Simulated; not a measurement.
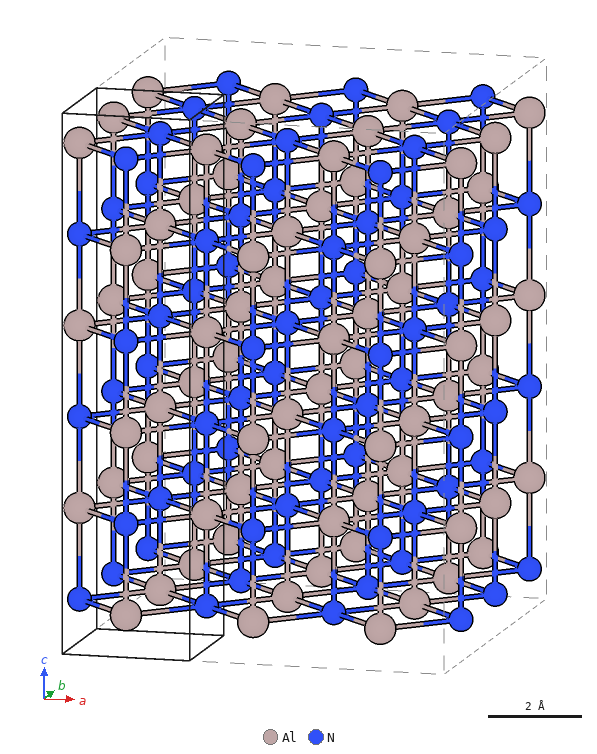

The crystal in a ball-and-stick representation, seen from a general direction. The picture spans 3×3×1 cells, one conventional unit cell being drawn with solid lines.

AlN, space group P4/nmm (No. 129), a = 2.86 Å, b = 2.86 Å, c = 11.99 Å, α = 90.00°, β = 90.00°, γ = 90.00°.

The calculation: unnamed code, DFT PBEsol, scalar-relativistic, plane waves, PAW, with 420 eV cutoff, k-points about 0.27 Å⁻¹ apart, Gaussian smearing of 0.05 eV, no spin polarisation.

> Classify it as metallic or gapped, with the value.

An insulator at this level, with a gap of 4.56 eV on the k-mesh (the true edges may lie between mesh points, so the gap can be somewhat smaller).

> Give the pressure and its sign.

The computed pressure is 4.3 GPa (compressed: it would expand). The stress isn't hydrostatic: its largest component is 8.2 GPa in size.

The structure was taken from a structure listed in the Materials Project. The crystal was then opened or pressed together across a cut. A calculation with the program used it as input.

At this level of theory the cell isn't at rest (compressed, at 4 GPa and forces up to 1.5 eV/Å), so its distances can differ from those at equilibrium, the more so the softer the solid.

The PBEsol single point behind this (12 atoms in its input) needed 3.2 s (wall time) on 2 threads of Arm Neoverse V2, with a peak memory of 0.37 GiB. Launch command: `dft run input.yaml --threads 2 --pin off --max-ram 5120MiB --backend cpu --events-out ev --progress --plain --runs-dir out`. The host was shared with other jobs. The program was a development build.
